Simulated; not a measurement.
Ba8Ti8NO24: molecular dynamics (part 1 of 5)

Ba8Ti8NO24 (defect cell, 41 atoms in the cell), computed with DFT PBE, scalar-relativistic, plane waves, PAW, PAW set soft_1, spin-polarised.

The structure derives from an entry of the Crystallography Open Database. It belongs to a series of runs on one base structure; here: dynamics from the start.

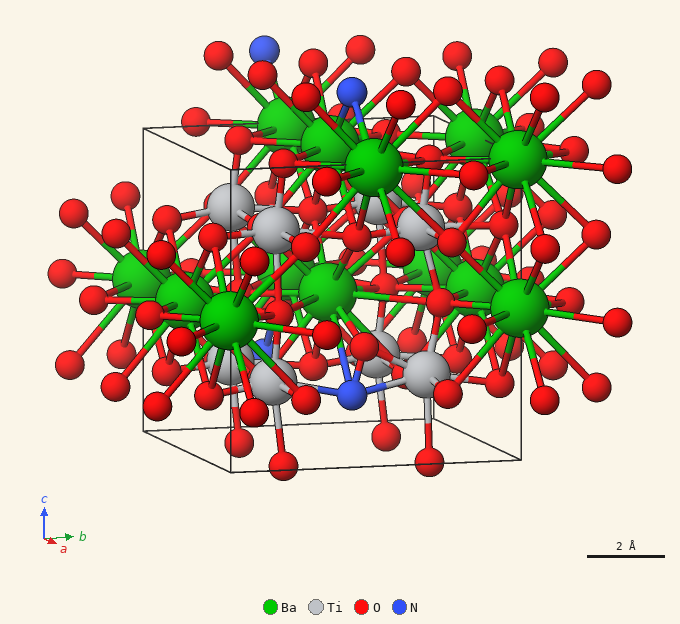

*The input geometry (ball-and-stick view of the cell of the calculation, seen slightly off an axis; bonded neighbours outside the cell are drawn too). An atom can appear more than once, as a periodic image.*

Key numbers:

```json
{"quantity": "outcome", "value": "finished"}
{"quantity": "mean temperature over the second half", "value": "1079 K"}
{"quantity": "trajectory", "value": "300 steps, 300 fs"}
{"quantity": "ensemble", "value": "nvt_langevin"}
{"quantity": "temperature in the input", "value": "1200.0 K"}
{"quantity": "time step", "value": "1 fs"}
{"quantity": "electrons treated", "value": "325"}
{"quantity": "potential energy (free energy of the electrons) (last step)", "value": "−81649.5628 eV"}
{"quantity": "Fermi energy (last step)", "value": "12.254 eV"}
{"quantity": "net moment of the cell (last step)", "value": "1.00 μB"}
{"quantity": "integrated absolute moment (last step)", "value": "1.17 μB"}
{"quantity": "largest force (length of the vector) (last step)", "value": "3.243 eV/Å"}
{"quantity": "hardware", "value": "4 threads of Arm Neoverse V1, 24 GiB of memory available, shared host"}
{"quantity": "wall time", "value": "27 min (CPU time 1.7 h)"}
{"quantity": "peak memory", "value": "0.96 GiB"}
```

Notes:

The electronic state found may not be the lowest one. The input asks for low accuracy. The k-point mesh may be coarse for a cell of this size, so the results may not be converged. So short a trajectory is not equilibrated. The logged temperature at the start can lie below the typed one, since it is counted over all degrees of freedom.

The input:
```yaml
accuracy: low
crystal:
  lattice:
    - [7.98096, 0.0, 0.0]
    - [0.0, 7.98096, 0.0]
    - [0.0, 0.0, 8.04606]
  atoms:
    - { symbol: Ba, position: [-0.00972466, -0.00826063, -0.00852185] }
    - { symbol: Ti, position: [0.23234583, 0.23054478, 0.25304452] }
    - { symbol: O, position: [0.25414126, 0.25489691, 0.47840543] }
    - { symbol: O, position: [0.25707673, 0.00343763, 0.23244199] }
    - { symbol: O, position: [0.00689541, 0.25766513, 0.23012834] }
    - { symbol: Ba, position: [-0.00208549, -0.00424771, 0.50152625] }
    - { symbol: Ti, position: [0.23879121, 0.22973215, 0.76301742] }
    - { symbol: O, position: [0.2599872, 0.25258066, 0.98614637] }
    - { symbol: O, position: [0.25950629, 0.00432578, 0.73285795] }
    - { symbol: O, position: [0.01353855, 0.25428572, 0.73615854] }
    - { symbol: Ba, position: [-0.00322158, 0.49421278, -0.01348605] }
    - { symbol: Ti, position: [0.22846183, 0.73337133, 0.25482463] }
    - { symbol: O, position: [0.25543225, 0.75372755, 0.4777956] }
    - { symbol: O, position: [0.25879057, 0.50790011, 0.2290215] }
    - { symbol: O, position: [0.00083041, 0.74764408, 0.22876847] }
    - { symbol: Ba, position: [0.01204587, 0.48848155, 0.51074775] }
    - { symbol: Ti, position: [0.2368988, 0.73711143, 0.76202888] }
    - { symbol: O, position: [0.25485486, 0.75967725, 0.98504198] }
    - { symbol: O, position: [0.25629464, 0.5066744, 0.7416809] }
    - { symbol: O, position: [0.01276844, 0.75758324, 0.73048663] }
    - { symbol: Ba, position: [0.49684953, -0.00887607, -0.00529429] }
    - { symbol: Ti, position: [0.73609543, 0.2258724, 0.25501769] }
    - { symbol: O, position: [0.76433586, 0.23740948, 0.48016105] }
    - { symbol: O, position: [0.75467006, -0.00039347, 0.22025522] }
    - { symbol: O, position: [0.51004076, 0.25735259, 0.23500788] }
    - { symbol: Ba, position: [0.49088792, -0.004698, 0.49695895] }
    - { symbol: Ti, position: [0.73176423, 0.23571159, 0.75378321] }
    - { symbol: O, position: [0.75870284, 0.25458442, 0.97774939] }
    - { symbol: O, position: [0.7598733, 0.01157078, 0.74274417] }
    - { symbol: O, position: [0.50323019, 0.25614768, 0.73102366] }
    - { symbol: Ba, position: [0.49262408, 0.4949981, -0.00715603] }
    - { symbol: Ti, position: [0.7359712, 0.75401658, 0.25696759] }
    - { symbol: O, position: [0.75211265, 0.79718485, 0.4944658] }
    - { symbol: O, position: [0.74534197, 0.53672083, 0.35827669], spin: 0.14 }
    - { symbol: O, position: [0.5118911, 0.75074662, 0.22631835] }
    - { symbol: Ba, position: [0.4757571, 0.4924846, 0.50402412] }
    - { symbol: Ti, position: [0.73071742, 0.73588951, 0.74372932] }
    - { symbol: O, position: [0.75620656, 0.75777029, 0.96929343] }
    - { symbol: O, position: [0.75963315, 0.50654149, 0.72426335] }
    - { symbol: O, position: [0.50154764, 0.75675909, 0.73116379] }
    - { symbol: "N", position: [0.75496389, 0.49144539, 1.20208413], spin: 0.3 }
magnetization:
  spin_polarized: true
basis:
  ecutwfc: 420.0
kpoints:
  mp_grid: { grid: [1, 1, 1] }
hamiltonian:
  xc: pbe
  pseudopotentials: { kind: paw, paw: { folder: soft_1 } }
scf:
  occupations: { method: fermi_dirac, width: 0.02 }
  lower_state_search: "off"
md:
  timestep: 1
  n_steps: 300
  ensemble: nvt_langevin
  temperature: 1200.0
  initial_velocities: maxwell_boltzmann
  seed: 725619
  friction: 0.005
```

Launched with:
```bash
dft run input.yaml --threads 4 --pin off --max-ram 10240MiB --backend cpu --events-out ev --progress --plain --runs-dir out
```

What the program printed:
```
Warning: md: disabling space-group detection — thermal motion breaks the input geometry's symmetry, so no spatial operation reduces the k-mesh or symmetrises the density; time reversal is kept, so that k and −k are solved as one point where they differ and the mesh holds both, and exact exchange and, on two spinor components, a DFT+U term hold to it where the run has them: on two components no moment then forms, and a state that bears one, which a typed moment (crystal.atoms[].spin; refused beside efield: under a hybrid functional) reaches, can lie lower, under hf by electronvolts; crystal.symmetry.detect: false (a key that needs symmetry detection or time reversal refuses this as the deck is read) with time_reversal: false beside it drops time reversal too
Engine: dft, aarch64-unknown-linux-gnu
Pseudopotentials: kind: paw
Pseudopotential: Ba, paw, valence charge 10, recommended cutoff 420 eV (normal), [file]
Pseudopotential: Ti, paw, valence charge 12, recommended cutoff 420 eV (normal), [file]
Pseudopotential: O, paw, valence charge 6, recommended cutoff 420 eV (normal), [file]
Pseudopotential: N, paw, valence charge 5, recommended cutoff 420 eV (normal), [file]
Functional definition: PBE
  parameter kappa = 0.804
  parameter beta = 0.06672455060314922
  exchange = pbe_x(kappa = kappa, mu = beta*pi^2/3)
  correlation = pbe_c(beta = beta)
Crystal: 41 atoms, lattice volume = 512.500 Å³
Basis set: ecut = 420 eV, 9979 PW (Γ), exchange–correlation on 108×108×108 points (8 copies of the dense FFT grid, shifted against one another)
Bands: 204, of which v1, the nominal top of the filled ones, is band 163 counted from 1 (162 counted from 0)
Symmetry: 1 space group operations
k-points: 1
Non-local potential: Ba, projectors of the file, l = 0: 3, l = 1: 2, l = 2: 2, l = 3: 2
Non-local potential: Ti, projectors of the file, l = 0: 3, l = 1: 2, l = 2: 3, l = 3: 1
Non-local potential: O, projectors of the file, l = 0: 2, l = 1: 2, l = 2: 1
Non-local potential: N, projectors of the file, l = 0: 2, l = 1: 2, l = 2: 1
PAW form: soft (Blöchl's): semilocal exchange-correlation on the pseudo side does not see the compensation charge
PAW one-centre angular grid: Ba, 194 points (default); XC on 64 Gauss nodes
PAW one-centre angular grid: Ti, 590 points (default); XC on 64 Gauss nodes
PAW one-centre angular grid: O, 110 points (default); XC on 64 Gauss nodes
PAW one-centre angular grid: N, 110 points (default); XC on 64 Gauss nodes
Initial density: superposition of atomic densities (chi_scale 0.1, normalization cell, long waves kept (reshape's long-wave potential 0.10 eV rms))
Starting moments: Σ|m| = 0.44 μB on 2 of 41 sites
Initial wavefunctions: pseudopotential atomic-orbital guess
Functional: x = pbe(κ = 0.804, μ = 0.2195149727645171), c = pbe(β = 0.06672455060314922)
SCF iter   1: F=—  HF=-81659.118502 eV  |F-HF|=—  |Δ(HF+E_count)|=         —  Δρ=2.99e-2 (↑2.79e-2 ↓2.99e-2)  dr2=2.30e1  dr2_m=1.40e-1  M=0.985 μB ∫|m|=1.012 μB  β_m=1.00  ethr=3.10e-3  ⟨swp⟩=5.0  Hψ=1448  notcnv=0  defer=22
preconditioner: auto → Resta (q_TF=auto, 2.529 Å⁻¹)  ε∞=5.9  [insulator: Δε(μ)=0.196 eV  Ē_g=11.648 eV  σ=0.020 eV  W_gap=0.99  n_scr=146 (ndim 8)  ℏωp=25.7 eV  f_vac=0.000  D(μ)=0.74/eV (n_scr^D=0)  ε∞_Penn≈5.9]
spin=Collinear: Resta preconditioning applied to the charge; magnetization (m = ρ↑ − ρ↓) channel mixes plain (no charge-response kernel on spin).
SCF iter   2: F=—  HF=-81656.556728 eV  |F-HF|=—  |Δ(HF+E_count)|=    2.56e0  Δρ=1.87e-2 (↑1.84e-2 ↓1.87e-2)  dr2=9.30e0  dr2_m=3.82e-2  M=1.000 μB ∫|m|=1.075 μB  β_m=1.00  ethr=3.10e-3  ⟨swp⟩=2.0  Hψ=726  notcnv=0  defer=72
SCF iter   3: F=—  HF=-81655.148604 eV  |F-HF|=—  |Δ(HF+E_count)|=    1.41e0  Δρ=9.04e-3 (↑8.88e-3 ↓9.04e-3)  dr2=1.93e0  dr2_m=9.86e-3  M=1.000 μB ∫|m|=1.100 μB  β_m=0.30  ethr=2.86e-3  ⟨swp⟩=2.5  Hψ=660  notcnv=0  defer=72
SCF iter   4: F=—  HF=-81654.884302 eV  |F-HF|=—  |Δ(HF+E_count)|=   2.64e-1  Δρ=4.51e-3 (↑4.51e-3 ↓3.97e-3)  dr2=2.47e-1  dr2_m=7.90e-3  M=1.000 μB ∫|m|=1.104 μB  β_m=0.30  ethr=5.93e-4  ⟨swp⟩=3.0  Hψ=751  notcnv=0  defer=70
SCF iter   5: F=—  HF=-81654.887667 eV  |F-HF|=—  |Δ(HF+E_count)|=   3.36e-3  Δρ=2.33e-3 (↑2.33e-3 ↓1.95e-3)  dr2=4.53e-2  dr2_m=3.98e-3  M=1.000 μB ∫|m|=1.108 μB  β_m=1.00  ethr=7.60e-5  ⟨swp⟩=2.0  Hψ=636  notcnv=0  defer=70
SCF iter   6: F=—  HF=-81654.908508 eV  |F-HF|=—  |Δ(HF+E_count)|=   2.08e-2  Δρ=8.58e-4 (↑8.33e-4 ↓8.58e-4)  dr2=7.10e-3  dr2_m=3.08e-4  M=1.000 μB ∫|m|=1.118 μB  β_m=0.30  ethr=1.39e-5  ⟨swp⟩=2.5  Hψ=597  notcnv=0  defer=70
SCF iter   7: F=—  HF=-81654.917018 eV  |F-HF|=—  |Δ(HF+E_count)|=   8.51e-3  Δρ=3.63e-4 (↑3.63e-4 ↓3.63e-4)  dr2=1.08e-3  dr2_m=1.95e-4  M=1.000 μB ∫|m|=1.121 μB  β_m=0.30  ethr=2.18e-6  ⟨swp⟩=2.0  Hψ=593  notcnv=0  defer=70
Mixer restart at iter 7: flushing history
spin-set hold released at iteration 7 (site moments contracting): the magnetisation degrees of freedom join the quasi-Newton model from the next iteration; the mixer history was flushed
SCF iter   8: F=—  HF=-81654.919299 eV  |F-HF|=—  |Δ(HF+E_count)|=   2.28e-3  Δρ=2.74e-4 (↑2.68e-4 ↓2.74e-4)  dr2=5.83e-4  dr2_m=1.27e-4  M=1.000 μB ∫|m|=1.123 μB  β_m=0.65  ethr=3.31e-7  ⟨swp⟩=2.0  Hψ=559  notcnv=0  defer=70
SCF iter   9: F=—  HF=-81654.921912 eV  |F-HF|=—  |Δ(HF+E_count)|=   2.61e-3  Δρ=1.75e-4 (↑1.75e-4 ↓1.45e-4)  dr2=4.86e-4  dr2_m=1.01e-5  M=1.000 μB ∫|m|=1.128 μB  β_m=0.56  ethr=1.79e-7  ⟨swp⟩=2.5  Hψ=601  notcnv=0  defer=70
SCF iter  10: F=—  HF=-81654.921889 eV  |F-HF|=—  |Δ(HF+E_count)|=   2.32e-5  Δρ=4.28e-5 (↑3.77e-5 ↓4.28e-5)  dr2=2.69e-5  dr2_m=3.04e-6  M=1.000 μB ∫|m|=1.130 μB  β_m=0.68  ethr=1.50e-7  ⟨swp⟩=2.0  Hψ=650  notcnv=0  defer=70
SCF iter  11: F=—  HF=-81654.922725 eV  |F-HF|=—  |Δ(HF+E_count)|=   8.36e-4  Δρ=1.88e-5 (↑1.88e-5 ↓1.68e-5)  dr2=5.20e-6  dr2_m=2.27e-7  M=1.000 μB ∫|m|=1.131 μB  β_m=0.80  ethr=8.29e-9  ⟨swp⟩=2.0  Hψ=733  notcnv=0  defer=70
SCF iter  12: F=—  HF=-81654.922729 eV  |F-HF|=—  |Δ(HF+E_count)|=   3.96e-6  Δρ=1.29e-5 (↑1.26e-5 ↓1.29e-5)  dr2=3.17e-6  dr2_m=7.54e-9  M=1.000 μB ∫|m|=1.131 μB  β_m=0.68  ethr=1.60e-9  ⟨swp⟩=2.0  Hψ=583  notcnv=0  defer=70
SCF iter  13: F=—  HF=-81654.922728 eV  |F-HF|=—  |Δ(HF+E_count)|=   3.39e-7  Δρ=2.77e-6 (↑2.73e-6 ↓2.77e-6)  dr2=1.20e-7  dr2_m=9.04e-9  M=1.000 μB ∫|m|=1.131 μB  β_m=0.70  ethr=9.75e-10  ⟨swp⟩=2.0  Hψ=553  notcnv=0  defer=70
iter 14 did not close the SCF: its close was put off for a magnetic moment that had not settled (scf_convergence_deferred on its scf_iter line)
SCF iter  14: F=-81654.922728 eV  HF=-81654.922728 eV  |F-HF|=2.28e-8  |Δ(HF+E_count)|=   3.65e-8  Δρ=1.74e-6 (↑1.62e-6 ↓1.74e-6)  dr2=5.20e-8  dr2_m=2.47e-9  M=1.000 μB ∫|m|=1.131 μB  β_m=0.70  ethr=3.08e-11  ⟨swp⟩=3.0  Hψ=1026  notcnv=0
SCF iter  15: F=-81654.922728 eV  HF=-81654.922728 eV  |F-HF|=4.85e-9  |Δ(HF+E_count)|=   6.05e-9  Δρ=8.43e-7 (↑8.43e-7 ↓8.36e-7)  dr2=1.32e-8  dr2_m=5.46e-10  M=1.000 μB ∫|m|=1.131 μB  ethr=1.60e-11  ⟨swp⟩=1.0  Hψ=1036  notcnv=0
SCF 1 converged in 15 iterations: F = -81654.922728 eV  dr2 = 1.32e-8
  greatest PAW one-centre occupation: 0.999 electrons in one spin orbital (limit 2), on the Ti atom at site 21 (counted from 0), in its partial waves of l = 0
md step     0: t =     0.00 fs  T =  1170.7 K  F+E_penalty+E_count = -81654.92272829 eV  E_kin = 6.204480 eV  (15 SCF iters)
Initial density: handed on by an earlier stage of this run
Starting moments: Σ|m| = 0.44 μB on 2 of 41 sites; this step starts from the density that it was given
Initial wavefunctions: those handed on with the density
iter 1 solved again at ethr=3.93e-6 eV; its pass at ethr=3.10e-3 eV (dr2=1.28e-2 eV) is discarded
SCF iter   1: F=—  HF=-81654.881732 eV  |F-HF|=—  |Δ(HF+E_count)|=         —  Δρ=1.13e-3 (↑1.13e-3 ↓1.11e-3)  dr2=1.26e-2  dr2_m=1.34e-3  M=1.000 μB ∫|m|=1.131 μB  β_m=0.30  ethr=3.93e-6  ⟨swp⟩=6.5  Hψ=1876  notcnv=0
preconditioner: auto → Resta (q_TF=auto, 2.529 Å⁻¹)  ε∞=5.6  [insulator: Δε(μ)=1.347 eV  Ē_g=12.352 eV  σ=0.020 eV  W_gap=1.00  n_scr=146 (ndim 8)  ℏωp=26.5 eV  f_vac=0.000  D(μ)=0.00/eV (n_scr^D=0)  ε∞_Penn≈5.6]
[...]
spin=Collinear: Resta preconditioning applied to the charge; magnetization (m = ρ↑ − ρ↓) channel mixes plain (no charge-response kernel on spin).
md step     1: t =     1.00 fs  T =  1191.7 K  F+E_penalty+E_count = -81654.88228230 eV  E_kin = 6.315578 eV  (9 SCF iters)
[... from here on the SCF iterations and repeated set-up lines of each step are left out, up to the last step ...]
md step     2: t =     2.00 fs  T =  1183.2 K  F+E_penalty+E_count = -81654.76218221 eV  E_kin = 6.270455 eV  (9 SCF iters)
md step     3: t =     3.00 fs  T =  1142.5 K  F+E_penalty+E_count = -81654.57568610 eV  E_kin = 6.054837 eV  (9 SCF iters)
md step     4: t =     4.00 fs  T =  1088.7 K  F+E_penalty+E_count = -81654.34466088 eV  E_kin = 5.769761 eV  (9 SCF iters)
md step     5: t =     5.00 fs  T =  1062.6 K  F+E_penalty+E_count = -81654.09722037 eV  E_kin = 5.631589 eV  (9 SCF iters)
md step     6: t =     6.00 fs  T =   980.8 K  F+E_penalty+E_count = -81653.85457720 eV  E_kin = 5.197671 eV  (9 SCF iters)
md step     7: t =     7.00 fs  T =   942.2 K  F+E_penalty+E_count = -81653.63243473 eV  E_kin = 4.993127 eV  (9 SCF iters)
md step     8: t =     8.00 fs  T =   932.8 K  F+E_penalty+E_count = -81653.43333050 eV  E_kin = 4.943311 eV  (9 SCF iters)
md step     9: t =     9.00 fs  T =   897.9 K  F+E_penalty+E_count = -81653.23903882 eV  E_kin = 4.758406 eV  (9 SCF iters)
md step    10: t =    10.00 fs  T =   850.3 K  F+E_penalty+E_count = -81653.04382344 eV  E_kin = 4.506564 eV  (9 SCF iters)
md step    11: t =    11.00 fs  T =   834.2 K  F+E_penalty+E_count = -81652.84401005 eV  E_kin = 4.420862 eV  (9 SCF iters)
md step    12: t =    12.00 fs  T =   802.2 K  F+E_penalty+E_count = -81652.63179838 eV  E_kin = 4.251566 eV  (9 SCF iters)
md step    13: t =    13.00 fs  T =   778.6 K  F+E_penalty+E_count = -81652.40917816 eV  E_kin = 4.126460 eV  (9 SCF iters)
md step    14: t =    14.00 fs  T =   726.6 K  F+E_penalty+E_count = -81652.18052943 eV  E_kin = 3.850720 eV  (9 SCF iters)
md step    15: t =    15.00 fs  T =   678.6 K  F+E_penalty+E_count = -81651.95991107 eV  E_kin = 3.596538 eV  (9 SCF iters)
md step    16: t =    16.00 fs  T =   674.5 K  F+E_penalty+E_count = -81651.74838624 eV  E_kin = 3.574715 eV  (9 SCF iters)
md step    17: t =    17.00 fs  T =   613.6 K  F+E_penalty+E_count = -81651.54945028 eV  E_kin = 3.251689 eV  (9 SCF iters)
md step    18: t =    18.00 fs  T =   586.0 K  F+E_penalty+E_count = -81651.37482856 eV  E_kin = 3.105612 eV  (8 SCF iters)
md step    19: t =    19.00 fs  T =   571.6 K  F+E_penalty+E_count = -81651.21607017 eV  E_kin = 3.029433 eV  (8 SCF iters)
md step    20: t =    20.00 fs  T =   544.1 K  F+E_penalty+E_count = -81651.08029259 eV  E_kin = 2.883803 eV  (8 SCF iters)
md step    21: t =    21.00 fs  T =   485.7 K  F+E_penalty+E_count = -81650.98127510 eV  E_kin = 2.574136 eV  (8 SCF iters)
md step    22: t =    22.00 fs  T =   482.5 K  F+E_penalty+E_count = -81650.91869838 eV  E_kin = 2.557272 eV  (8 SCF iters)
md step    23: t =    23.00 fs  T =   479.5 K  F+E_penalty+E_count = -81650.89428286 eV  E_kin = 2.541421 eV  (8 SCF iters)
md step    24: t =    24.00 fs  T =   470.9 K  F+E_penalty+E_count = -81650.89331125 eV  E_kin = 2.495824 eV  (8 SCF iters)
md step    25: t =    25.00 fs  T =   478.7 K  F+E_penalty+E_count = -81650.90179968 eV  E_kin = 2.536690 eV  (9 SCF iters)
md step    26: t =    26.00 fs  T =   494.1 K  F+E_penalty+E_count = -81650.91702788 eV  E_kin = 2.618342 eV  (9 SCF iters)
md step    27: t =    27.00 fs  T =   495.8 K  F+E_penalty+E_count = -81650.92642105 eV  E_kin = 2.627513 eV  (9 SCF iters)
md step    28: t =    28.00 fs  T =   479.4 K  F+E_penalty+E_count = -81650.91738508 eV  E_kin = 2.540676 eV  (9 SCF iters)
md step    29: t =    29.00 fs  T =   486.7 K  F+E_penalty+E_count = -81650.88886733 eV  E_kin = 2.579157 eV  (9 SCF iters)
md step    30: t =    30.00 fs  T =   495.8 K  F+E_penalty+E_count = -81650.84937513 eV  E_kin = 2.627628 eV  (9 SCF iters)
md step    31: t =    31.00 fs  T =   481.3 K  F+E_penalty+E_count = -81650.81129357 eV  E_kin = 2.550487 eV  (9 SCF iters)
md step    32: t =    32.00 fs  T =   485.9 K  F+E_penalty+E_count = -81650.78749551 eV  E_kin = 2.575047 eV  (8 SCF iters)
md step    33: t =    33.00 fs  T =   496.1 K  F+E_penalty+E_count = -81650.79713483 eV  E_kin = 2.629415 eV  (8 SCF iters)
md step    34: t =    34.00 fs  T =   535.7 K  F+E_penalty+E_count = -81650.85777483 eV  E_kin = 2.838778 eV  (8 SCF iters)
md step    35: t =    35.00 fs  T =   567.9 K  F+E_penalty+E_count = -81650.96981777 eV  E_kin = 3.009446 eV  (9 SCF iters)
md step    36: t =    36.00 fs  T =   609.2 K  F+E_penalty+E_count = -81651.10033651 eV  E_kin = 3.228533 eV  (9 SCF iters)
md step    37: t =    37.00 fs  T =   649.3 K  F+E_penalty+E_count = -81651.20519711 eV  E_kin = 3.441221 eV  (9 SCF iters)
md step    38: t =    38.00 fs  T =   656.5 K  F+E_penalty+E_count = -81651.26993274 eV  E_kin = 3.479027 eV  (9 SCF iters)
md step    39: t =    39.00 fs  T =   663.5 K  F+E_penalty+E_count = -81651.29660273 eV  E_kin = 3.516305 eV  (9 SCF iters)
md step    40: t =    40.00 fs  T =   662.7 K  F+E_penalty+E_count = -81651.29019739 eV  E_kin = 3.512222 eV  (9 SCF iters)
md step    41: t =    41.00 fs  T =   650.4 K  F+E_penalty+E_count = -81651.25639496 eV  E_kin = 3.446767 eV  (9 SCF iters)
md step    42: t =    42.00 fs  T =   642.6 K  F+E_penalty+E_count = -81651.20584730 eV  E_kin = 3.405616 eV  (9 SCF iters)
md step    43: t =    43.00 fs  T =   631.8 K  F+E_penalty+E_count = -81651.15316306 eV  E_kin = 3.348077 eV  (9 SCF iters)
md step    44: t =    44.00 fs  T =   640.0 K  F+E_penalty+E_count = -81651.10025009 eV  E_kin = 3.391789 eV  (9 SCF iters)
md step    45: t =    45.00 fs  T =   614.0 K  F+E_penalty+E_count = -81651.04997193 eV  E_kin = 3.253883 eV  (9 SCF iters)
md step    46: t =    46.00 fs  T =   611.2 K  F+E_penalty+E_count = -81651.01063924 eV  E_kin = 3.239002 eV  (9 SCF iters)
md step    47: t =    47.00 fs  T =   628.0 K  F+E_penalty+E_count = -81650.98015971 eV  E_kin = 3.327995 eV  (9 SCF iters)
md step    48: t =    48.00 fs  T =   623.2 K  F+E_penalty+E_count = -81650.95700632 eV  E_kin = 3.302620 eV  (9 SCF iters)
md step    49: t =    49.00 fs  T =   648.9 K  F+E_penalty+E_count = -81650.94802524 eV  E_kin = 3.439100 eV  (9 SCF iters)
md step    50: t =    50.00 fs  T =   682.0 K  F+E_penalty+E_count = -81650.95474707 eV  E_kin = 3.614531 eV  (9 SCF iters)
md step    51: t =    51.00 fs  T =   677.2 K  F+E_penalty+E_count = -81650.96867698 eV  E_kin = 3.589140 eV  (9 SCF iters)
md step    52: t =    52.00 fs  T =   710.4 K  F+E_penalty+E_count = -81650.98232079 eV  E_kin = 3.765075 eV  (9 SCF iters)
```
